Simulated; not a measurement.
# Si₄C₄N: single-point calculation (part 1 of 3)

Si₄C₄N (slab, 9 atoms in the cell), computed with DFT, PBEsol, plane waves, PAW, spin-polarised.

The structure derives from an entry of the Crystallography Open Database. Some settings of this run were made unusual or wrong on purpose. Figures and captions count atoms from 1; the log counts them from 0 in places.

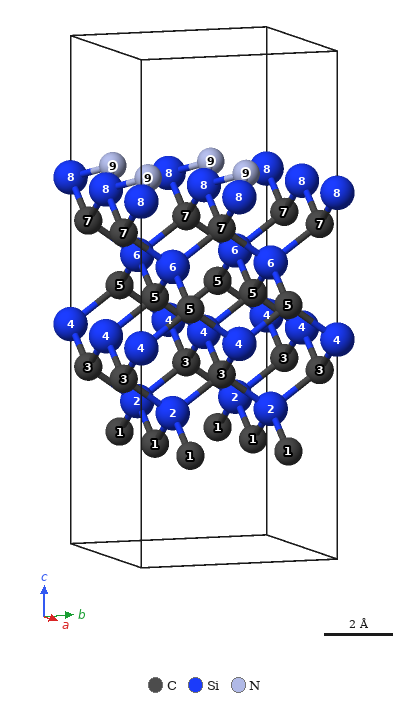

The structure as given in the input (ball-and-stick view of the 2 × 2 repeat of the cell, with the vacuum cut short, seen slightly off an axis; atoms are numbered from 1 in the order of the input).

**Input**
```yaml
crystal:
  lattice:
    - [3.0806203182, 0.0, 0.0]
    - [0.0, 3.0806203182, 0.0]
    - [0.0, 0.0, 26.6241463104]
  atoms:
    - { symbol: C, position: [0.0, 0.5, 0.3192590629] }
    - { symbol: Si, position: [0.5, 0.5, 0.3601679335] }
    - { symbol: C, position: [0.5, 0.0, 0.4010768042] }
    - { symbol: Si, position: [0.0, 0.0, 0.4419856749] }
    - { symbol: C, position: [0.0, 0.5, 0.4830872636] }
    - { symbol: Si, position: [0.5, 0.5, 0.5238468577] }
    - { symbol: C, position: [0.5, 0.0, 0.5645528989] }
    - { symbol: Si, position: [0.0, 0.0, 0.6062020505] }
    - { symbol: "N", position: [0.5, 0.25, 0.6248040753], spin: 3.0 }
basis:
  ecutwfc: 420
kpoints:
  mp_grid: { grid: [1, 1, 1] }
hamiltonian:
  xc: pbesol
scf:
  occupations: { method: gaussian, width: 0.05 }
  max_iter: 75
output:
  forces: true
  eigenvalues: true
magnetization:
  spin_polarized: true
efield:
  axis: 3
  dipole_correction: true
  ramp_width: 0.04
```

Launch command:
```bash
dft run input.yaml --threads 2 --pin off --max-ram 5120MiB --backend cpu --events-out ev --progress --plain --runs-dir out
```

**Output**
```
Engine: dft, x86_64-unknown-linux-gnu
Pseudopotentials: kind: paw
Pseudopotential: C, paw, valence charge 4, recommended cutoff 420 eV (normal), C.paw
Pseudopotential: Si, paw, valence charge 4, recommended cutoff 420 eV (normal), Si.paw
Pseudopotential: N, paw, valence charge 5, recommended cutoff 420 eV (normal), N.paw
Functional definition: PBEsol
  exchange = pbesol_x
  correlation = pbesol_c
Crystal: 9 atoms, lattice volume = 252.669 Å³
Basis set: ecut = 420 eV, 4985 PW (Γ), exchange–correlation on 48×48×360 points (8 copies of the dense FFT grid, shifted against one another)
Bands: 29, of which v1, the nominal top of the filled ones, is band 19 counted from 1 (18 counted from 0)
Symmetry: 2 space group operations
k-points: 1
Non-local potential: C, projectors of the file, l = 0: 2, l = 1: 2, l = 2: 1
Non-local potential: Si, projectors of the file, l = 0: 2, l = 1: 2, l = 2: 2
Non-local potential: N, projectors of the file, l = 0: 2, l = 1: 2, l = 2: 1
PAW form: soft (Blöchl's): semilocal exchange-correlation on the pseudo side does not see the compensation charge
PAW frozen core: C, regenerated for the run's functional, and the local potential with it (the file was generated under x = pbe(κ = 0.804, μ = 0.2195149727645171), c = pbe(β = 0.06672455060314922))
PAW frozen core: Si, regenerated for the run's functional, and the local potential with it (the file was generated under x = pbe(κ = 0.804, μ = 0.2195149727645171), c = pbe(β = 0.06672455060314922))
PAW frozen core: N, regenerated for the run's functional, and the local potential with it (the file was generated under x = pbe(κ = 0.804, μ = 0.2195149727645171), c = pbe(β = 0.06672455060314922))
PAW one-centre angular grid: C, 110 points (default); XC on 64 Gauss nodes
PAW one-centre angular grid: Si, 110 points (default); XC on 64 Gauss nodes
PAW one-centre angular grid: N, 110 points (default); XC on 64 Gauss nodes
Initial density: superposition of atomic densities (neutral atoms: chi_scale 0, normalization atom)
Starting moments: Σ|m| = 3 μB on 1 of 9 sites
Initial wavefunctions: pseudopotential atomic-orbital guess
Functional: x = pbesol(κ = 0.804, μ = 0.12345679012345678), c = pbesol(β = 0.046)
```

The run behind this (9 atoms in its input) took 5.9 s (wall time) on 2 threads of Intel Xeon Platinum 8259CL (Skylake/Cascade Lake), with a peak memory of 0.44 GiB. The host was shared with other jobs. The program was a development build.
